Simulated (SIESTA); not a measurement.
## A series of single points on Bi$_{2}$Se$_{3}$

System: Bi$_{2}$Se$_{3}$ (5 atoms in the cell).
Method: Kohn-Sham DFT of a periodic cell, LDA, PseudoDojo 0.4 standard, converted to PSML, no spin polarisation (SIESTA 5.4.2).

The 7 runs differ only in the geometry, by an even scaling of the cell at fixed fractional positions. The structure derives from an entry of the Crystallography Open Database.

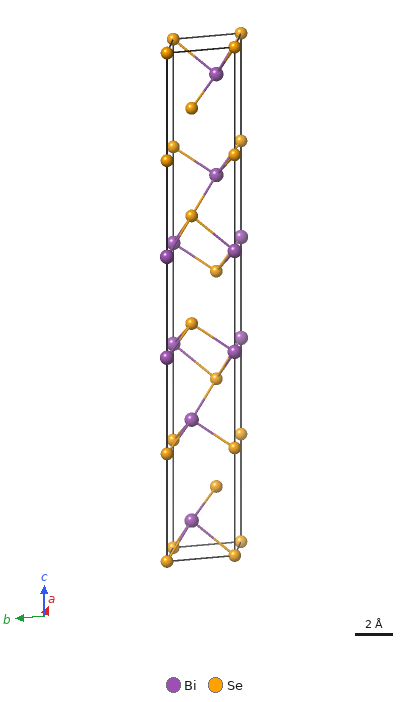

Figure 1. The structure of run 4 (ball-and-stick view of the cell 3 times as large as that of the calculation, set on its symmetry axes, seen at an oblique angle). An atom can appear more than once, as a periodic image.

### Input of run 4
```
SystemName                      Paraguanajuatite
SystemLabel                     Bi2Se3
NumberOfSpecies                 2
NumberOfAtoms                   5
%block ChemicalSpeciesLabel
  1  83 Bi
  2  34 Se
%endblock ChemicalSpeciesLabel

LatticeConstant                 1.0 Ang
%block LatticeVectors
     2.0715000000     1.1959810826     9.5453333333
    -2.0715000000     1.1959810826     9.5453333333
     0.0000000000    -2.3919621653     9.5453333333
%endblock LatticeVectors
AtomicCoordinatesFormat         Fractional
%block AtomicCoordinatesAndAtomicSpecies
     0.5992000000     0.5992000000     0.5992000000  1  Bi
     0.4008000000     0.4008000000     0.4008000000  1  Bi
     0.7883000000     0.7883000000     0.7883000000  2  Se
     0.2117000000     0.2117000000     0.2117000000  2  Se
     0.0000000000     0.0000000000     0.0000000000  2  Se
%endblock AtomicCoordinatesAndAtomicSpecies

%block kgrid.MonkhorstPack
    6   0   0  0.0
    0   6   0  0.0
    0   0   6  0.0
%endblock kgrid.MonkhorstPack
XC.Functional                   LDA
XC.Authors                      PW92
PAO.BasisSize                   DZP
PAO.EnergyShift                 0.003 Ry
Mesh.Cutoff                     500 Ry
OccupationFunction              FD
ElectronicTemperature           0.05 eV
MaxSCFIterations                120
SCF.MustConverge                false
SCF.Mixer.Method                Pulay
SCF.Mixer.Weight                0.25
SCF.Mixer.History               8
SCF.DM.Tolerance                5.0e-05
SCF.H.Tolerance                 1.0e-03 eV
WriteForces                     true
Charge.Mulliken                 end
%block PAO.Basis
  Bi 4
  n=6 0 2
    5.772 0.000
  n=6 1 2
    8.049 0.000
  n=5 2 2
    3.889 0.000
  n=6 2 1
    8.049
  Se 4
  n=4 0 2
    5.129 0.000
  n=4 1 2
    6.695 0.000
  n=3 2 2
    2.657 0.000
  n=4 2 1
    6.695
%endblock PAO.Basis
```

Command:
```bash
siesta < Bi2Se3.fdf > Bi2Se3.out 2>&1
```

Run 6 differs from it as follows:
```diff
-     2.0715000000     1.1959810826     9.5453333333
-    -2.0715000000     1.1959810826     9.5453333333
-     0.0000000000    -2.3919621653     9.5453333333
+     2.0987597050     1.2117194806     9.6709442292
+    -2.0987597050     1.2117194806     9.6709442292
+     0.0000000000    -2.4234389614     9.6709442292
```

### Results, with one run withheld

```tsv
run	volume per atom (Å³)	free energy per atom, from the lowest run given (meV)	pressure (GPa)	gap on the mesh (eV)
1	26.675	21.95	4.45	0.09
2	27.243	9.23	2.78	0.10
3	27.810	2.10	1.28	0.12
4	28.378	0.00	−0.06	0.13
5	28.946	2.40	−1.26	0.14
6	29.513	?	?	?
7	30.081	18.93	−3.32	0.16
```

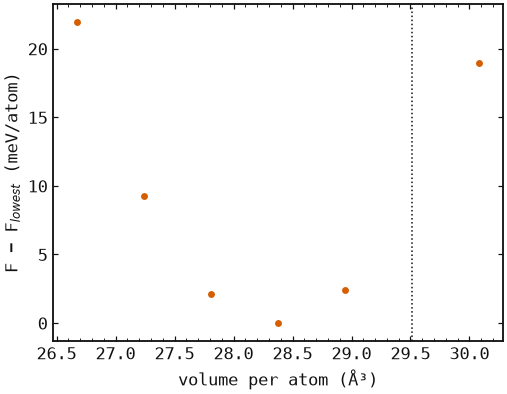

Figure 2. Free energy per atom of the runs given; the dotted line marks run 6.

Fit the runs given and predict run 6.

A cubic polynomial in V^(−2/3) (the Birch–Murnaghan form), fitted to the 6 runs given, misses them by at most 0.01 meV per atom. With x = V^(−2/3) − 0.10806 Å⁻², it reads F = 0.26977 + 1106.7 x + 1.1008e+06 x² + 1.8977e+06 x³ (meV per atom). At run 6 it gives 8.84 meV per atom, and the run itself gives 8.85. The slope of the fit gives a pressure −dF/dV of −2.35 GPa there, and the run prints −2.35 GPa. The fit has its minimum at 28.349 Å³ per atom, where V d²F/dV² gives 63.8 GPa. Cell shape and fractional positions are held, so this is the stiffness under even scaling; the relaxed bulk modulus wasn't computed and can be far lower in a crystal of layers, chains or molecules like this one. The gap on the mesh goes, without turning, from 0.09 eV in run 1 to 0.16 eV in run 7; run 6 has 0.15 eV. These are gaps of this functional on this mesh, which can miss the band edges; they aren't the measured gap.

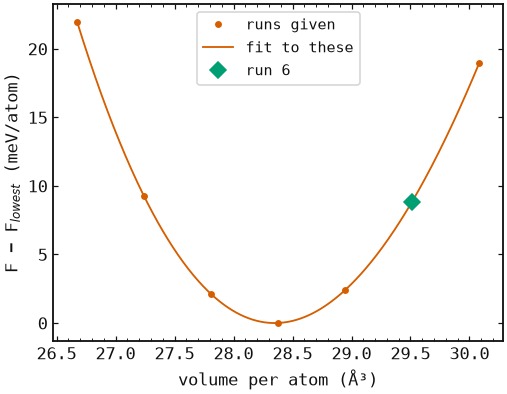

Figure 3. The fit and the withheld run.

### Some lines of the output (run 6)
```
[...]
outcell: Cell volume (Ang**3)        :    147.5655
stepf: Fermi-Dirac step function
siesta: Etot    =    -14347.780410
siesta: FreeEng =    -14347.780418
        iscf     Eharris(eV)        E_KS(eV)     FreeEng(eV)     dDmax    Ef(eV) dHmax(eV)
siesta: E_KS(eV) =           -14350.1613
siesta: E_KS - E_eggbox =    -14350.1613
siesta: Etot    =    -14350.161286
siesta: FreeEng =    -14350.161822
siesta:         Fermi =      -4.689021
siesta: Cell volume =        147.565535 Ang**3
    Orbital volume contribution        =           4.424531 eV
```

Notes: Points of doubt noted for this run: mulliken charges mean little with such far-reaching orbitals. Spin–orbit coupling is left out, which matters for Bi. With a small basis of atomic orbitals these values can differ much from converged plane-wave results.

Time and hardware: 6 of the runs behind this (LDA single point; inputs of 5 atoms) took 3.9 to 5.7 min of wall time each (median 5.1 min), on one thread of Arm Neoverse V2. The hosts were shared with other jobs.
